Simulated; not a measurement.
Structure data:

```
S Cd O H
1.0
     8.27508    0.00000    0.00000
    -4.13754    7.16643    0.00000
     0.00000    0.00000   22.22286
S Cd O H
8 8 1 2
Direct
  0.50000 0.00000 0.36170
  0.50000 0.50000 0.36170
  0.00000 0.00000 0.36170
  0.00000 0.50000 0.36170
  0.66153 0.82310 0.53124
  0.67049 0.34732 0.52366
  0.16347 0.82703 0.53353
  0.17648 0.34722 0.52368
  0.16667 0.83333 0.39971
  0.16667 0.33333 0.39971
  0.66667 0.83333 0.39971
  0.66667 0.33333 0.39971
  0.33966 0.68251 0.48936
  0.33056 0.16139 0.50984
  0.84286 0.68261 0.48929
  0.83163 0.16364 0.52864
  0.88246 0.26557 0.63830
  0.83085 0.34856 0.63563
  0.01709 0.34846 0.63573
```

> Describe what this structure looks like.

Its composition is Cd₈H₂S₈O. With Z = 1, the cell contains 8 Cd, 2 H, 8 S, 1 O. The coordination shell of O holds two H and one Cd in a trigonal pyramidal arrangement (0.98 Å to H, 2.54 Å to Cd). H is linked to one O at 0.98 Å. Some metal-metal contacts may not be counted. The contacts within bonding distance build Cd8H2S8O layers parallel to (001).

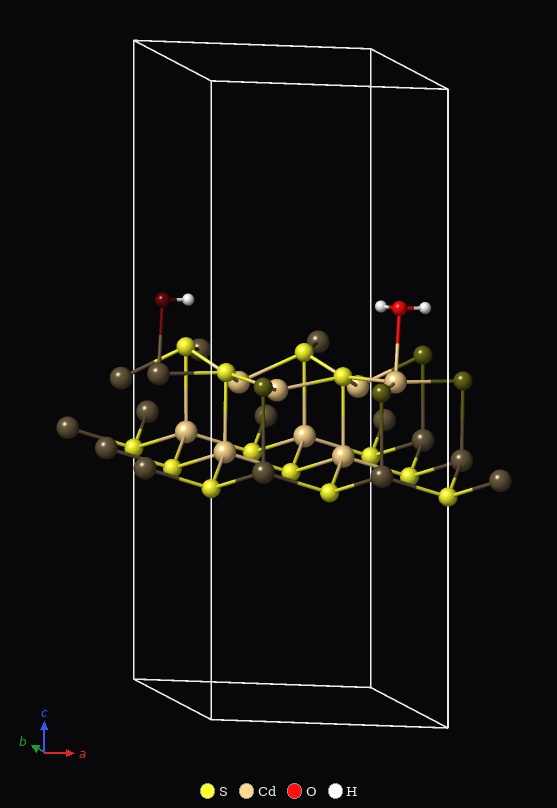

Shown here is a ball-and-stick view of the crystal, taken slightly off an axis. Atoms at the boundary of the simulation cell (the box) are drawn once for each face, edge or corner they touch. Outside the box, the atoms bonded to those within are drawn, in fainter colours. Colours: cadmium orange, hydrogen white, sulfur yellow, oxygen red.

Origin of the cell: a structure based on an entry of the Crystallography Open Database, from which, or from its relaxed cell, a slab was cut and an adsorbate added. The atoms were relaxed in a fixed cell with DFT PBE+D3(BJ), scalar-relativistic, plane waves, PAW, but for eight held in place.

Some atoms or directions were held in place while the rest relaxed, and force components of up to 0.9 eV/Å remain.

Cost: the PBE+D3(BJ) relaxation behind this (19 atoms in its input) took 4.1 min on 4 threads of Arm Neoverse V1, with a peak memory of 3.1 GiB. Command: `dft run input.yaml --threads 4 --pin off --max-ram 10240MiB --backend cpu --events-out ev --progress --plain --runs-dir out`. The host was shared with other jobs. The program was a development build.
